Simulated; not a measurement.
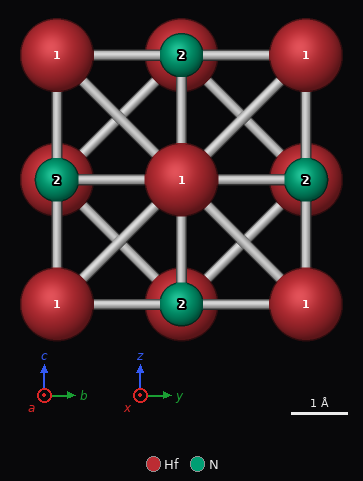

A scan of crystalline HfN (Fm-3m): the ratio of the cell's length along z to its lengths across, counted as 1 for the reference, is changed at fixed volume (a tetragonal or Bain path), with the atoms kept at their fractional coordinates. x, y and z are the Cartesian axes of the input. The picture shows the reference cell. A ball-and-stick model of the conventional cell (4 times the calculation's cell), seen along the a axis. Lengths and directions refer to the drawn axes.

Level of theory: DFT LDA, scalar-relativistic, plane waves, PAW. Settings: plane-wave cutoff 420 eV; k-point mesh 20 × 20 × 20; occupations gaussian; smearing width 0.15 eV; no spin polarisation. Energies (free energies at the smearing named) are counted from the cell as listed in its source, which wasn't relaxed.

The input:
```yaml
crystal:
  lattice:
    - [0.0, 2.259, 2.259]
    - [2.259, 0.0, 2.259]
    - [2.259, 2.259, 0.0]
  atoms:
    - { symbol: Hf, position: [0.0, 0.0, 0.0] }
    - { symbol: "N", position: [0.5, 0.5, 0.5] }
basis:
  ecutwfc: 420
kpoints:
  mp_grid: { grid: [20, 20, 20] }
hamiltonian:
  xc: lda
scf:
  occupations: { method: gaussian, width: 0.15 }
output:
  forces: true
  stress: true
  eigenvalues: true
```

Question: What energies does the calculation give (the relative ratio: 0.707, 0.850, 1.000, 1.200, 1.414)?

Answer:
```
axial ratio over its reference value  ΔE (meV/atom)
                               0.707           2104
                               0.850            369
                               1.000              0
                               1.200            300
                               1.414            931
```

The lowest computed point lies at the relative ratio 1.00 (0 meV/atom). The unrelaxed reference is under a pressure of −9.4 GPa. The distortion takes the space group from Fm-3m to I4/mmm. At the relative ratio 1.414 the cell of the drawing goes a 4.518 → 4.025 Å, b 4.518 → 4.025 Å, c 4.518 → 5.692 Å.

The computed profile:

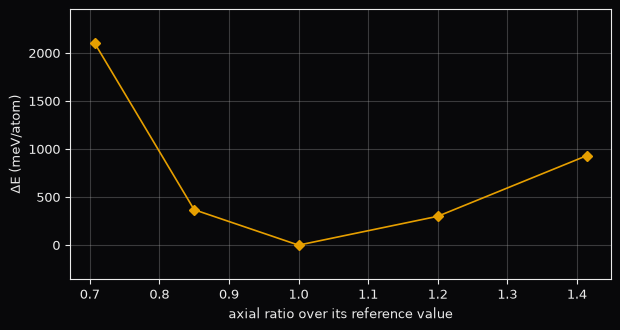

Timing: 5 of the runs behind this (LDA single point; inputs of 2 atoms) took 2.8 to 7 s of wall time each (median 6.3 s), on one thread (processor not recorded). The program was a development build.
